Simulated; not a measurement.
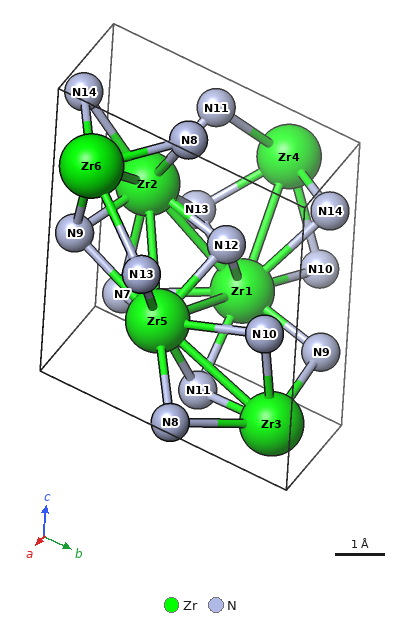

*The structure as given in the input (ball-and-stick view of the cell of the calculation, seen slightly off an axis; atoms are numbered from 1 in the order of the input).*

**Field-gradient calculation of Zr$_{3}$N$_{4}$**

The run: field-gradient calculation of Zr$_{3}$N$_{4}$ (I-43d, 14 atoms in the cell). Method and program: DFT, PBE, plane waves, PAW, no spin polarisation.

The structure derives from an entry of the Crystallography Open Database. Some settings of this run were made unusual or wrong on purpose. Figures and captions count atoms from 1; the log counts them from 0 in places.

## Output
```
Zr: output.efg is read without spin–orbit coupling, which moves field gradients at and beside such atoms by some per cent and up to a factor of two; PAW files take it under magnetization.noncollinear and magnetization.spin_orbit
Engine: dft, x86_64-unknown-linux-gnu
Pseudopotentials: kind: paw
Pseudopotential: Zr, paw, valence charge 12, recommended cutoff 420 eV (normal), Zr.paw
Pseudopotential: N, paw, valence charge 5, recommended cutoff 420 eV (normal), N.paw
Functional definition: PBE
  parameter kappa = 0.804
  parameter beta = 0.06672455060314922
  exchange = pbe_x(kappa = kappa, mu = beta*pi^2/3)
  correlation = pbe_c(beta = beta)
Crystal: 14 atoms, lattice volume = 153.091 Å³
Basis set: ecut = 420 eV, 3043 PW (Γ), exchange–correlation on 80×80×80 points (8 copies of the dense FFT grid, shifted against one another)
Bands: 70, of which v1, the nominal top of the filled ones, is band 56 counted from 1 (55 counted from 0)
Symmetry: 24 space group operations
Space group: I-43d (ITA 220), of the structure as read, at distance tolerance 5.3e-5 Å
k-points: 16 of 216 (time reversal used)
Non-local potential: Zr, projectors of the file, l = 0: 3, l = 1: 2, l = 2: 2, l = 3: 2
Non-local potential: N, projectors of the file, l = 0: 2, l = 1: 2, l = 2: 1
PAW form: soft (Blöchl's): semilocal exchange-correlation on the pseudo side does not see the compensation charge
PAW one-centre angular grid: Zr, 590 points (default); XC on 64 Gauss nodes
PAW one-centre angular grid: N, 110 points (default); XC on 64 Gauss nodes
Initial density: superposition of atomic densities (neutral atoms: chi_scale 0, normalization atom), corrected by the library's trained network
Initial wavefunctions: pseudopotential atomic-orbital guess
Functional: x = pbe(κ = 0.804, μ = 0.2195149727645171), c = pbe(β = 0.06672455060314922)
SCF iter   1: F=—  HF=-28195.761160 eV  |F-HF|=—  |Δ(HF+E_count)|=         —  Δρ=4.03e-3  dr2=7.70e-3  ethr=1.77e-3  ⟨swp⟩=5.1  Hψ=4069  notcnv=0  defer=10
preconditioner: auto → Resta (q_TF=auto, 2.590 Å⁻¹)  ε∞=4.2  [insulator: Δε(μ)=0.700 eV  Ē_g=16.718 eV  σ=0.020 eV  W_gap=1.00  n_scr=42 (ndim 8)  ℏωp=30.0 eV  f_vac=0.000  D(μ)=0.00/eV (n_scr^D=0)  ε∞_Penn≈4.2]
SCF iter   2: F=—  HF=-28195.759259 eV  |F-HF|=—  |Δ(HF+E_count)|=   1.90e-3  Δρ=2.18e-3  dr2=1.96e-3  ethr=6.87e-6  ⟨swp⟩=2.1  Hψ=2160  notcnv=0  defer=94
SCF iter   3: F=—  HF=-28195.761027 eV  |F-HF|=—  |Δ(HF+E_count)|=   1.77e-3  Δρ=6.73e-4  dr2=5.78e-4  ethr=1.75e-6  ⟨swp⟩=2.0  Hψ=1500  notcnv=0  defer=94
SCF iter   4: F=—  HF=-28195.761022 eV  |F-HF|=—  |Δ(HF+E_count)|=   4.44e-6  Δρ=1.31e-4  dr2=1.41e-5  ethr=5.16e-7  ⟨swp⟩=2.0  Hψ=1500  notcnv=0  defer=94
SCF iter   5: F=—  HF=-28195.760971 eV  |F-HF|=—  |Δ(HF+E_count)|=   5.11e-5  Δρ=2.58e-5  dr2=5.89e-7  ethr=1.26e-8  ⟨swp⟩=2.1  Hψ=1536  notcnv=0  defer=94
SCF iter   6: F=—  HF=-28195.760970 eV  |F-HF|=—  |Δ(HF+E_count)|=   1.09e-6  Δρ=7.77e-6  dr2=4.58e-8  ethr=5.26e-10  ⟨swp⟩=2.1  Hψ=1520  notcnv=0  defer=94
SCF iter   7: F=—  HF=-28195.760970 eV  |F-HF|=—  |Δ(HF+E_count)|=   1.57e-8  Δρ=7.86e-7  dr2=6.03e-10  ethr=4.09e-11  ⟨swp⟩=2.0  Hψ=1803  notcnv=0  defer=94
SCF iter   8: F=—  HF=-28195.760970 eV  |F-HF|=—  |Δ(HF+E_count)|=  2.55e-10  Δρ=1.93e-7  dr2=2.48e-11  ethr=5.38e-13 (applied; sched 1.00e-12)  ⟨swp⟩=2.6  Hψ=2028  notcnv=0  defer=132
SCF iter   9: F=—  HF=-28195.760970 eV  |F-HF|=—  |Δ(HF+E_count)|=    0.00e0  Δρ=3.14e-8  dr2=7.19e-13  ethr=2.21e-14 (applied; sched 1.00e-12)  ⟨swp⟩=2.7  Hψ=2027  notcnv=0  defer=132
SCF iter  10: F=—  HF=-28195.760970 eV  |F-HF|=—  |Δ(HF+E_count)|=    0.00e0  Δρ=1.68e-9  dr2=2.56e-15  ethr=6.42e-16 (applied; sched 1.00e-12)  ⟨swp⟩=2.0  Hψ=1548  notcnv=0  defer=132
SCF iter  11: F=-28195.760970 eV  HF=-28195.760970 eV  |F-HF|=7.28e-12  |Δ(HF+E_count)|=  7.28e-12  Δρ=2.79e-10  dr2=8.92e-17  ethr=1.00e-12  ⟨swp⟩=6.3  Hψ=3867  notcnv=0
SCF 1 converged in 11 iterations: F = -28195.760970 eV  dr2 = 8.92e-17
  greatest PAW one-centre occupation: 0.995 electrons in one spin orbital (limit 2), on the Zr atom at site 4 (counted from 0), in its partial waves of l = 0
```

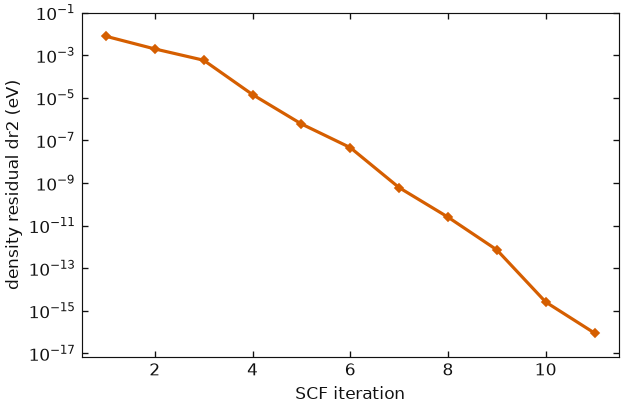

*Convergence of the self-consistent field: density residual dr2 against the SCF iteration.*

The residual falls at every step.

```
SCF converged after 11 iterations
Free energy (F): -28195.760970 eV
Harris-Foulkes:  -28195.760970 eV  (|F-HF|=7.28e-12)
Internal energy: -28195.760970 eV  (E = F + TS)
E sigma→0 (E₀):  -28195.760970 eV
Fermi energy:    16.578720 eV
--- Per-component energies (eV) ---
  E_band       = -86.776773
  E_kinetic    = 3071.163189
  E_local      = -3854.953260  (includes V_loc(G=0)·N_el)
  E_nonlocal   = 825.078609
  E_hartree    = 1139.053228
  E_xc         = -1469.099694
  E_vxc        = -1781.327633  (∫ρ·V_xc dr)
  E_paw        = -18734.539663  (= ΣΔE_a)
  E_vpaw       = -624.845063  (= ΣTr[D̂ρ^β])
  E_aug_tail   = 0.000930  (compensation charges beyond the density's cutoff)
  E_ewald      = -9172.464309
  E_smearing   = -0.000000  (= −TS)
  E_closure    = -0.000000  (closes the sum)
  Σ components = -28195.760970   (vs F -28195.760970, Δ=0.00e0)
--- Forces (eV/Å), atoms counted from 1 ---
  atom   1  Zr     0.00000000    -0.00000000     0.00000000
  atom   2  Zr    -0.00000000     0.00000000    -0.00000000
  atom   3  Zr     0.00000000    -0.00000000     0.00000000
  atom   4  Zr    -0.00000000    -0.00000000    -0.00000000
  atom   5  Zr     0.00000000     0.00000000    -0.00000000
  atom   6  Zr    -0.00000000     0.00000000     0.00000000
  atom   7  N      0.18410729     0.18410729     0.18410729
  atom   8  N      0.18410729    -0.18410729    -0.18410729
  atom   9  N     -0.18410729    -0.18410729     0.18410729
  atom  10  N     -0.18410729     0.18410729    -0.18410729
  atom  11  N      0.18410729    -0.18410729    -0.18410729
  atom  12  N      0.18410729     0.18410729     0.18410729
  atom  13  N     -0.18410729     0.18410729    -0.18410729
  atom  14  N     -0.18410729    -0.18410729     0.18410729
  max |Σ_I F_I| component: 1.67e-16 eV/Å
--- Stress (GPa, compression-positive) ---
        7.630683       0.000000       0.000000
       -0.000000       7.630683       0.000000
        0.000000       0.000000       7.630683
  P = ⅓ Tr σ = 7.6307 GPa (76.307 kbar)
--- PAW observables at the nuclei: V_zz in 10²¹ V/m², potentials from the cell's mean, atoms counted from 1 ---
  atom   1  Zr V_zz =   +14.008754   η = 0.0000   by run symmetry: allowed   C_q = -59.6165 MHz
            electrostatic potential = -5930.808210 V   contact ρ = 490522.732557 e/Å³
  atom   2  Zr V_zz =   +14.008754   η = 0.0000   by run symmetry: allowed   C_q = -59.6165 MHz
            electrostatic potential = -5930.808210 V   contact ρ = 490522.732557 e/Å³
  atom   3  Zr V_zz =   +14.008754   η = 0.0000   by run symmetry: allowed   C_q = -59.6165 MHz
            electrostatic potential = -5930.808210 V   contact ρ = 490522.732557 e/Å³
  atom   4  Zr V_zz =   +14.008754   η = 0.0000   by run symmetry: allowed   C_q = -59.6165 MHz
            electrostatic potential = -5930.808210 V   contact ρ = 490522.732557 e/Å³
  atom   5  Zr V_zz =   +14.008754   η = 0.0000   by run symmetry: allowed   C_q = -59.6165 MHz
            electrostatic potential = -5930.808210 V   contact ρ = 490522.732557 e/Å³
  atom   6  Zr V_zz =   +14.008754   η = 0.0000   by run symmetry: allowed   C_q = -59.6165 MHz
            electrostatic potential = -5930.808210 V   contact ρ = 490522.732557 e/Å³
  atom   7  N  V_zz =    +0.885435   η = 0.0000   by run symmetry: allowed   C_q = +0.4376 MHz
            electrostatic potential = -524.352354 V   contact ρ = 1415.387495 e/Å³
  atom   8  N  V_zz =    +0.885435   η = 0.0000   by run symmetry: allowed   C_q = +0.4376 MHz
            electrostatic potential = -524.352354 V   contact ρ = 1415.387495 e/Å³
  atom   9  N  V_zz =    +0.885435   η = 0.0000   by run symmetry: allowed   C_q = +0.4376 MHz
            electrostatic potential = -524.352354 V   contact ρ = 1415.387495 e/Å³
  atom  10  N  V_zz =    +0.885435   η = 0.0000   by run symmetry: allowed   C_q = +0.4376 MHz
            electrostatic potential = -524.352354 V   contact ρ = 1415.387495 e/Å³
  atom  11  N  V_zz =    +0.885435   η = 0.0000   by run symmetry: allowed   C_q = +0.4376 MHz
            electrostatic potential = -524.352354 V   contact ρ = 1415.387495 e/Å³
  atom  12  N  V_zz =    +0.885435   η = 0.0000   by run symmetry: allowed   C_q = +0.4376 MHz
            electrostatic potential = -524.352354 V   contact ρ = 1415.387495 e/Å³
  atom  13  N  V_zz =    +0.885435   η = 0.0000   by run symmetry: allowed   C_q = +0.4376 MHz
            electrostatic potential = -524.352354 V   contact ρ = 1415.387495 e/Å³
  atom  14  N  V_zz =    +0.885435   η = 0.0000   by run symmetry: allowed   C_q = +0.4376 MHz
            electrostatic potential = -524.352354 V   contact ρ = 1415.387495 e/Å³
--- Band table (eV; the first three rows and the last of 16) ---
  k-point 0: bands = ["-32.3617", "-32.2172", "-32.2172", "-32.2172", "-32.1688", "-32.1688", "-10.9274", "-10.9274", "-10.9274", "-10.8342", "-10.8342", "-10.8342", "-10.7274", "-10.3024", "-10.3024", "-10.3024", "-10.2419", "-10.2419", "-10.0083", "-10.0083", "-10.0083", "-10.0002", "-10.0002", "-10.0002", "0.9822", "1.9662", "3.4845", "3.4845", "3.4845", "3.5384", "3.5384", "3.5384", "10.5052", "10.5052", "10.5275", "10.5275", "10.5275", "11.4680", "11.4680", "11.8278", "12.8142", "12.8142", "12.8142", "13.6618", "13.6965", "13.6965", "13.6965", "14.4279", "14.4279", "14.4279", "14.9829", "14.9829", "14.9829", "16.2300", "16.2300", "16.2300", "16.9192", "16.9192", "17.7325", "17.7325", "17.7325", "19.6270", "19.6270", "19.6270", "20.7161", "20.7161", "20.7161", "21.0001", "21.0001", "21.0001"]
  k-point 1: bands = ["-32.3509", "-32.2234", "-32.2188", "-32.2183", "-32.1715", "-32.1686", "-10.9698", "-10.9595", "-10.8964", "-10.8661", "-10.7430", "-10.7428", "-10.6671", "-10.4153", "-10.3473", "-10.2997", "-10.1924", "-10.1463", "-10.1001", "-10.0494", "-10.0478", "-10.0163", "-9.9978", "-9.9870", "1.1724", "2.0523", "3.3272", "3.3500", "3.4070", "3.4485", "3.5373", "3.5534", "10.2224", "10.4329", "10.7624", "10.9205", "11.0419", "11.5804", "11.6300", "11.8378", "12.6916", "12.7686", "12.9068", "13.5064", "13.6301", "13.6331", "13.6552", "14.2617", "14.2960", "14.3550", "14.6458", "14.6724", "14.9175", "15.7576", "15.9908", "16.0986", "17.2948", "17.3582", "17.9800", "18.0482", "18.1310", "19.3481", "19.4451", "19.5042", "20.5760", "20.5876", "20.7131", "20.9866", "21.0454", "21.2655"]
  k-point 2: bands = ["-32.3216", "-32.2458", "-32.2215", "-32.2208", "-32.1734", "-32.1691", "-10.9841", "-10.9773", "-10.8385", "-10.8088", "-10.7268", "-10.6172", "-10.5301", "-10.4792", "-10.3768", "-10.3278", "-10.2839", "-10.1413", "-10.1299", "-10.1198", "-10.1082", "-10.0280", "-10.0049", "-9.9904", "1.6766", "2.2891", "2.9662", "3.0525", "3.2471", "3.2514", "3.4989", "3.5297", "10.3636", "10.7080", "11.1903", "11.3136", "11.3710", "11.9277", "12.0155", "12.0906", "12.4336", "12.5224", "12.8081", "13.2920", "13.4827", "13.5538", "13.6149", "13.8710", "14.1062", "14.1212", "14.1669", "14.2800", "14.9614", "15.0200", "15.3740", "15.7200", "18.0017", "18.1046", "18.3867", "18.6029", "18.8039", "19.1181", "19.5035", "19.9397", "20.3330", "20.5221", "20.5955", "20.8623", "21.0109", "21.1261"]
  k-point 15: bands = ["-32.2257", "-32.2257", "-32.2257", "-32.2257", "-32.2257", "-32.2257", "-10.7297", "-10.7297", "-10.7297", "-10.7297", "-10.7297", "-10.7297", "-10.6404", "-10.6404", "-10.1989", "-10.1989", "-10.1989", "-10.1989", "-10.1800", "-10.1800", "-10.1800", "-10.1800", "-10.1800", "-10.1800", "2.6794", "2.6794", "2.6794", "2.6794", "2.6794", "2.6794", "3.8262", "3.8262", "11.1744", "11.1744", "11.1744", "11.1744", "11.1744", "11.1744", "11.9944", "11.9944", "11.9944", "11.9944", "11.9944", "11.9944", "13.7239", "13.7239", "13.7239", "13.7239", "13.7239", "13.7239", "14.6144", "14.6144", "15.6731", "15.6731", "15.6731", "15.6731", "19.6319", "19.6319", "19.6319", "19.6319", "19.6319", "19.6319", "19.9628", "19.9628", "20.4275", "20.4275", "20.4275", "20.4275", "20.6692", "20.6692"]
--- Löwdin populations: 14 sites ---
  site symbol       q [e]
     0     Zr     10.9873
     1     Zr     10.9873
     2     Zr     10.9873
     3     Zr     10.9873
     4     Zr     10.9873
     5     Zr     10.9873
     6      N      5.7057
     7      N      5.7057
     8      N      5.7057
     9      N      5.7057
    10      N      5.7057
    11      N      5.7057
    12      N      5.7057
    13      N      5.7057
  spilling = 0.003844 (of n_electrons = 112.000000)
```

## File populations.tsv
```
# site	symbol	l	j	q
# orbitals = lowdin
# n_electrons = 112.000000
# spilling = 0.003844
0	Zr	0_4S	-	1.926471
0	Zr	0_5S	-	0.448539
0	Zr	1_4P	-	5.975405
0	Zr	2_4D	-	2.636884
1	Zr	0_4S	-	1.926471
1	Zr	0_5S	-	0.448539
1	Zr	1_4P	-	5.975405
1	Zr	2_4D	-	2.636884
2	Zr	0_4S	-	1.926471
2	Zr	0_5S	-	0.448539
2	Zr	1_4P	-	5.975405
2	Zr	2_4D	-	2.636884
3	Zr	0_4S	-	1.926471
3	Zr	0_5S	-	0.448539
3	Zr	1_4P	-	5.975405
3	Zr	2_4D	-	2.636884
4	Zr	0_4S	-	1.926471
4	Zr	0_5S	-	0.448539
4	Zr	1_4P	-	5.975405
4	Zr	2_4D	-	2.636884
5	Zr	0_4S	-	1.926471
5	Zr	0_5S	-	0.448539
5	Zr	1_4P	-	5.975405
5	Zr	2_4D	-	2.636884
6	N	0_2S	-	1.528247
6	N	1_2P	-	4.177468
7	N	0_2S	-	1.528247
7	N	1_2P	-	4.177468
8	N	0_2S	-	1.528247
8	N	1_2P	-	4.177468
9	N	0_2S	-	1.528247
9	N	1_2P	-	4.177468
10	N	0_2S	-	1.528247
10	N	1_2P	-	4.177468
11	N	0_2S	-	1.528247
11	N	1_2P	-	4.177468
12	N	0_2S	-	1.528247
12	N	1_2P	-	4.177468
13	N	0_2S	-	1.528247
13	N	1_2P	-	4.177468
```

This output came from the following input.

## The input
```yaml
crystal:
  lattice:
    - [-3.37, 3.37, 3.37]
    - [3.37, -3.37, 3.37]
    - [3.37, 3.37, -3.37]
  atoms:
    - { symbol: Zr, position: [0.25, 0.625, 0.375] }
    - { symbol: Zr, position: [0.375, 0.25, 0.625] }
    - { symbol: Zr, position: [0.75, 0.875, 0.125] }
    - { symbol: Zr, position: [0.125, 0.75, 0.875] }
    - { symbol: Zr, position: [0.625, 0.375, 0.25] }
    - { symbol: Zr, position: [0.875, 0.125, 0.75] }
    - { symbol: "N", position: [0.126, 0.126, 0.126] }
    - { symbol: "N", position: [0.874, 0.5, 0.0] }
    - { symbol: "N", position: [0.5, 0.0, 0.374] }
    - { symbol: "N", position: [0.0, 0.874, 0.5] }
    - { symbol: "N", position: [0.374, 0.5, 0.0] }
    - { symbol: "N", position: [0.626, 0.626, 0.626] }
    - { symbol: "N", position: [0.0, 0.374, 0.5] }
    - { symbol: "N", position: [0.5, 0.0, 0.874] }
kpoints:
  mp_grid: { grid: [6, 6, 6] }
scf:
  occupations: { method: fermi_dirac, width: 0.02 }
  convergence: { dr2_threshold: 1.0e-16 }
  max_iter: 100
hamiltonian:
  xc: pbe
  pseudopotentials: { kind: paw }
output:
  forces: true
  stress: true
  populations: true
  efg:
    quadrupole_moments_barn: { Zr: -0.176, "N": 0.02044 }
    contact_densities: true
```

Run as:
```bash
dft run input.yaml --threads 4 --pin off --max-ram 8192MiB --backend cpu --events-out ev --progress --plain --runs-dir out
```

## What the run reported

| quantity | value |
| --- | --- |
| outcome | converged |
| space group (tolerance 0.01 Å) | I-43d (220) |
| electrons treated | 112 |
| free energy | −28195.7610 eV |
| Fermi energy | 16.579 eV |
| pressure | 7.63 GPa |
| field gradient V_zz (10²¹ V/m²) | Zr 14.01, Zr 14.01, Zr 14.01, Zr 14.01, Zr 14.01, Zr 14.01, N 0.89, N 0.89 (the first 8 of 14 sites) |
| largest force (length of the vector) | 0.319 eV/Å |
| hardware | 4 threads of Intel Xeon @ 2.50GHz (Skylake/Cascade Lake), 64 GiB of memory available, shared host |
| wall time | 9.7 s (CPU time 33 s) |
| peak memory | 0.66 GiB |

This input holds a deliberate fault: an extremely tight threshold (`scf.convergence.dr2_threshold`). The threshold was met all the same, at the cost of more iterations. Warnings of the run: the field gradients leave out spin–orbit coupling.
